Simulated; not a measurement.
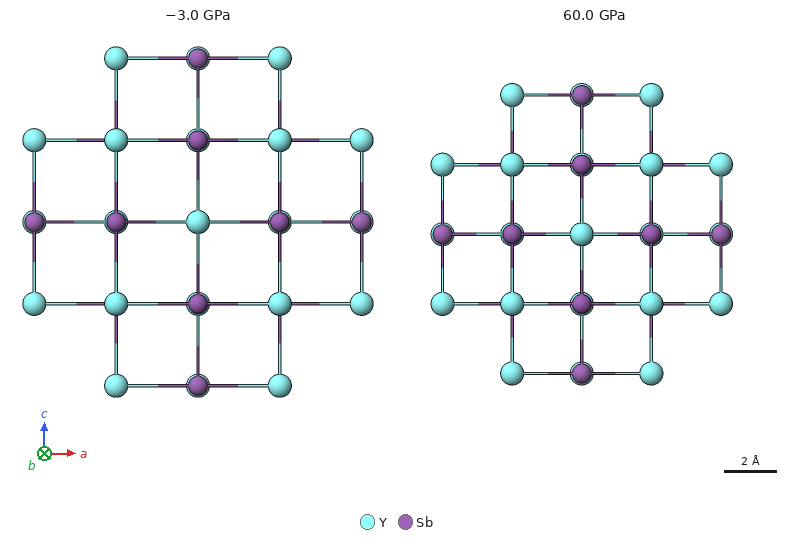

Crystalline YSb (set up in Fm-3m), relaxed (cell and atoms) at several target pressures. The picture shows the first and the last member. The picture is a ball-and-stick view of the conventional cell (4 times the calculation's cell), seen along the b axis. Lengths and directions refer to the drawn axes.

Computed with an electronic-structure code: DFT PBE, scalar-relativistic, plane waves, PAW. Set-up: plane-wave cutoff 420 eV; k-point mesh 12 × 12 × 12 at −3.0 to 30.0, 14 × 14 × 14 at 60.0 GPa; occupations gaussian; smearing width 0.1 eV; no spin polarisation; cell and atoms relaxed; force threshold 0.008 eV/Å.

| pressure (GPa) | volume (Å³/atom) | a (Å) |
| --- | --- | --- |
| −3.0 | 31.583 | 6.322 |
| 0.0 | 29.853 | 6.204 |
| 3.0 | 28.537 | 6.112 |
| 8.0 | 26.817 | 5.986 |
| 15.0 | ? | ? |
| 30.0 | 22.466 | 5.643 |
| 60.0 | 19.442 | 5.378 |

Estimate the missing row from the others, and compare with the calculation.

Answer. Murnaghan's form V = V₀(1 + B′P/B₀)^(−1/B′), with V₀ = 29.853 Å³ from the row at zero pressure, fits the other rows with B₀ = 60.8 GPa and B′ = 3.50 (largest miss 0.068 Å³). At 15.0 GPa it gives 29.853 × (1 + 3.50 × 15.0/60.8)^(−1/3.50) = 24.989 Å³ per atom. The calculation gives 25.042 Å³/atom (a = 5.851 Å). The estimate is 0.053 Å³/atom too low. From the first member to the last: Sb–Y 3.161 → 2.689 Å.

The whole series:

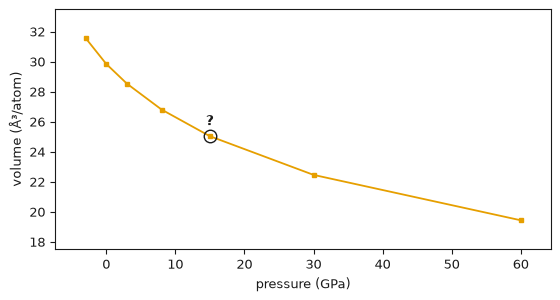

Timing: 7 of the runs behind this (inputs of 2 atoms) took 12 to 22 s of wall time each (median 13 s), on 1 to 2 threads of Intel Xeon Platinum 8259CL (Skylake/Cascade Lake), where recorded. For example: PBE cell relaxation, 12 s on 2 threads. Some hosts were shared, so the times are rough. The program was a development build.
